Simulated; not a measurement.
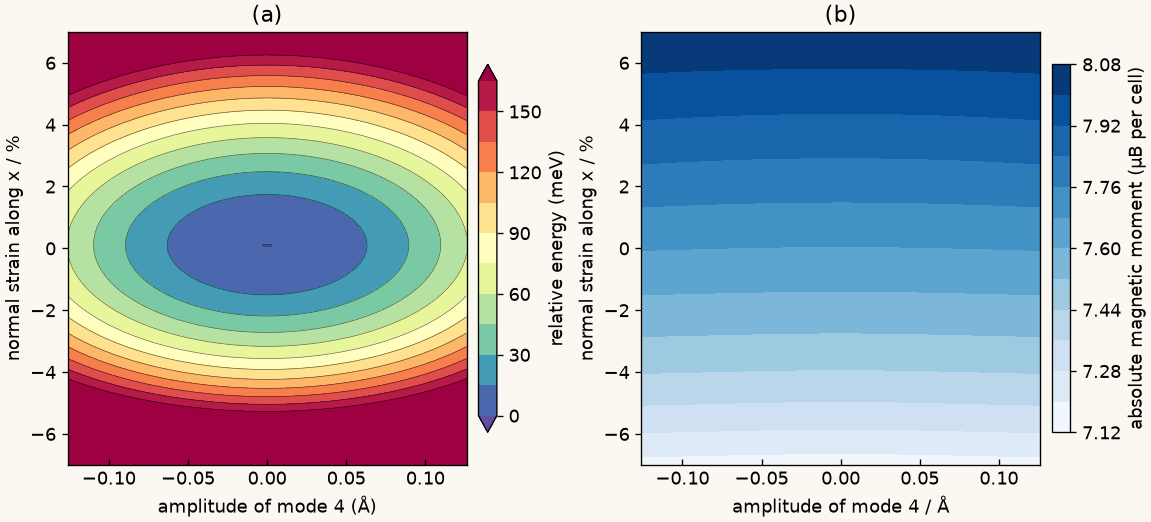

FeCo₃ (P4/mmm, No. 123; 4 atoms in the cell). 
- The energy is mapped over a normal mode and a strain (zone-centre modes of the 4-atom cell of this scan) (x along [1 0 0], y along [0 1 0], z along [0 0 1] of the conventional cell).
- First axis: amplitude of mode 4 (155 cm⁻¹), largest displacement in the unstrained cell. Second axis: normal strain along x.
- Nothing is relaxed (the pattern is fixed in fractional coordinates).
- The scan uses a 5 × 5 grid; 15 points were computed and 10 follow by symmetry.
- Points are written as (first, second).
- Energies are in meV per cell, from the lowest grid point.
- The electronic state followed may not be the lowest one.
- Theory: DFT PBEsol, scalar-relativistic, plane waves, PAW. Settings: cutoff 520 eV, k-mesh 16×16×6 in the order of the run's cell vectors, gaussian smearing 0.15 eV, spin-polarised.

Panel (a) is the energy; panel (b) is the computed absolute magnetic moment, in μB per cell.

The picture shows filled contours, one colour for all values above the top of the scale. Between grid points the surface is interpolated.

Q: How does the absolute magnetic moment vary over the map, and what is it at the lowest grid point?

A: It runs from 7.16 μB per cell at (0.000 Å, −7.0 %) to 8.06 μB per cell at (−0.126 Å, 7.0 %). At the lowest grid point, (0.000 Å, 0.0 %), it is 7.68 μB per cell.

| second ↓, first → | −0.126 | −0.063 | 0.000 | 0.063 | 0.126 |
| --- | --- | --- | --- | --- | --- |
| 7.0 | 8.06 | 8.06 | 8.06 | 8.06 | 8.06 |
| 3.5 | 7.88 | 7.88 | 7.87 | 7.88 | 7.88 |
| 0.0 | 7.68 | 7.68 | 7.68 | 7.68 | 7.68 |
| −3.5 | 7.48 | 7.47 | 7.47 | 7.47 | 7.48 |
| −7.0 | 7.17 | 7.16 | 7.16 | 7.16 | 7.17 |

PAW datasets: the set soft_1.

Time and hardware: the run behind this (4 atoms in its input) took 25 min of wall time on 4 threads of Arm Neoverse V2. Command: `dft run input.yaml --threads 4 --pin off --max-ram 8192MiB --backend cpu --events-out ev --progress --plain --runs-dir out`. The host was shared with other jobs. The program was a development build.
